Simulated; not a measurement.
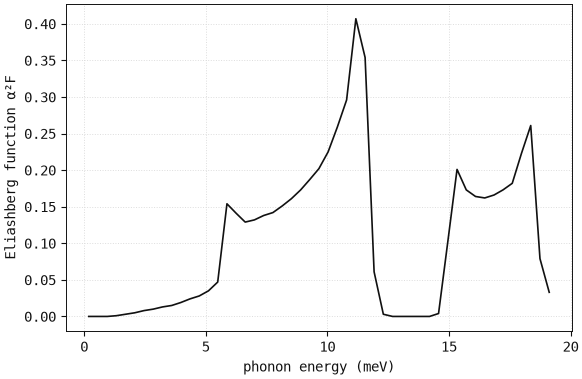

Plotted: Eliashberg function α²F against phonon energy.

Computed with an electronic-structure code: plane-wave density functional theory, PAW datasets, Methfessel-Paxton smearing 0.2 eV: Eliashberg function alpha2F from a displaced supercell, averaged over each step of the axis. Level: PBEsol, no spin polarisation.

For which of these solids was it computed?
A. In₂Pt, Fm-3m (No. 225), 21.6 Å³/atom
B. LaTe, Fm-3m (No. 225), 32.6 Å³/atom
C. InTe, Fm-3m (No. 225), 29.2 Å³/atom

Answer. B, LaTe: Eliashberg function α²F from 0.000 to 0.407. The others give: InTe, Eliashberg function α²F from 0.000 to 0.651; In₂Pt, Eliashberg function α²F from 0.000 to 0.255.

For In₂Pt, limits of the calculation: no spin-orbit coupling, which matters for these elements; not converged in the fine mesh; small supercell, couplings not converged in it.

For InTe, limits of the calculation: no spin-orbit coupling, which matters for these elements; not converged in the fine mesh; small supercell, couplings not converged in it.

For LaTe, limits of the calculation: no spin-orbit coupling, which matters for these elements; not converged in the fine mesh; small supercell, couplings not converged in it.

Cost: 3 timed runs behind this (PBEsol phonon) took 40 to 85 s of wall time each, on 8 threads of various Arm Neoverse and Intel Xeon processors. Launch command: `dft run input.yaml --threads 8 --pin off --max-ram 15360MiB --backend cpu --events-out ev --progress --plain --runs-dir out`. The hosts were shared, and the program was a development build.
